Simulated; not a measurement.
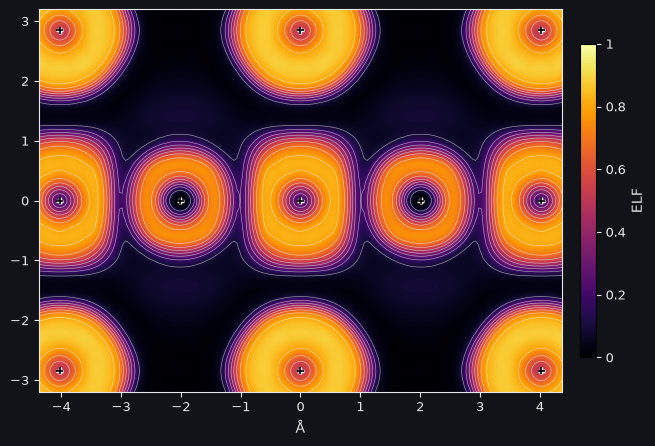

The electron localisation function on a plane through atoms (crosses mark nuclei in the plane).

Computed with DFT PBE, scalar-relativistic, plane waves, PAW.

Candidates:
A. KTaO3, a = 4.02 Å, b = 4.02 Å, c = 4.02 Å, α = 90.00°, β = 90.00°, γ = 90.00°. Space group Pm-3m.
B. TaAs, a = 12.11 Å, b = 3.46 Å, c = 3.46 Å, α = 90.00°, β = 104.31°, γ = 90.00°. Space group Cm; a cell that goes back to a database of computed crystals (as listed there, or changed since), not necessarily the ambient phase.
C. SnO, a = 3.67 Å, b = 4.10 Å, c = 5.10 Å, α = 90.00°, β = 90.00°, γ = 90.00°. Space group Pmmn; a structure from a database of computed crystals, not necessarily the ambient phase; changed on purpose from its base cell (uniaxial strain along a, b, c and atoms relaxed: +6.0 %).

### Which candidate gave the map?

Candidate A: KTaO3 on the (110) plane of the conventional cell, which holds K, Ta and O. Ta–O (2.01 Å): the ELF peaks at about 0.80 in the valence shell of O, 0.6 Å from its nucleus, and drops to about 0.20 between the two atoms; no localised pair shows between them. K–O (2.85 Å): the ELF is about 0.05 at the midpoint; an ionic contact with no shared pair.

Wall-clock times: PBE cell relaxation (2 runs, 4 to 5 atoms), 25 s to 2.3 min each; PBE relaxation (8 atoms), 4.2 min. They ran on one thread of Arm Neoverse V1 or Intel Xeon 6975P-C (Granite Rapids). Each time covers all that its run computed. The hosts were shared, so the times are rough. The program was a development build.
